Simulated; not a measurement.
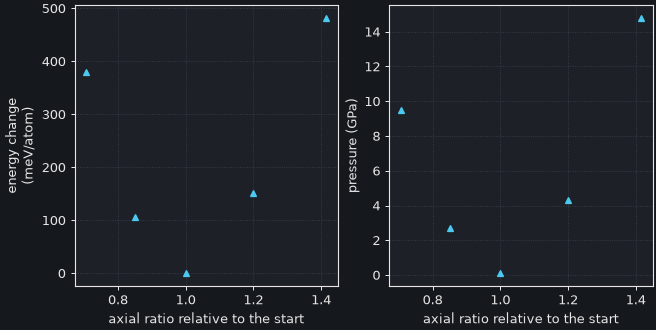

Calculation: deformation of a crystal at fixed volume, lengths along the axis scaled against those across it, fractional coordinates fixed, by plane-wave density functional theory with PAW datasets, free energies less that of the undisturbed cell, pressure positive in compression; scalar-relativistic. Level: PBEsol, no spin polarisation.

```
       setting                              value
   wave cutoff                             420 eV
        k mesh                           14×14×14
   occupations                           Gaussian
smearing width                            0.15 eV
       k shift             (0, 0, 0) (mesh steps)
         start                            relaxed
          path                         tetragonal
axis direction  (0, 0, 1) (Cartesian unit vector)
```

Starting cell:
```
CELL_PARAMETERS angstrom
0.00000 3.27632 3.27632
3.27632 0.00000 3.27632
3.27632 3.27632 0.00000
ATOMIC_POSITIONS crystal
Ti 0.50000 0.50000 0.50000
Ti 0.75000 0.75000 0.75000
Co 0.12500 0.12500 0.12500
Co 0.62500 0.12500 0.12500
Co 0.12500 0.12500 0.62500
Co 0.12500 0.62500 0.12500
```

Caption: Energy change and pressure against relative axial ratio for TiCo₂, space group Fd-3m (No. 227).

The energy change is 380 meV/atom at relative axial ratio 0.707 and 481 meV/atom at 1.414; the lowest computed point is at relative axial ratio 1.000 (0 meV/atom). The pressure goes from 9.5 GPa at relative axial ratio 0.707 to 14.8 GPa at 1.414, not monotonically, with a low of 0.1 GPa at 1.000.

Note: no spin polarisation, a magnetic state may lie lower.

Cost: 5 of the runs behind this (PBEsol single point; inputs of 6 atoms) needed 26 to 69 s of wall time each (median 65 s), on one thread of Arm Neoverse V2. Launch command: `dft run input.yaml --threads 1 --pin off --max-ram 2560MiB --backend cpu --events-out ev --progress --plain --runs-dir out`. The hosts were shared with other jobs. The program was a development build.
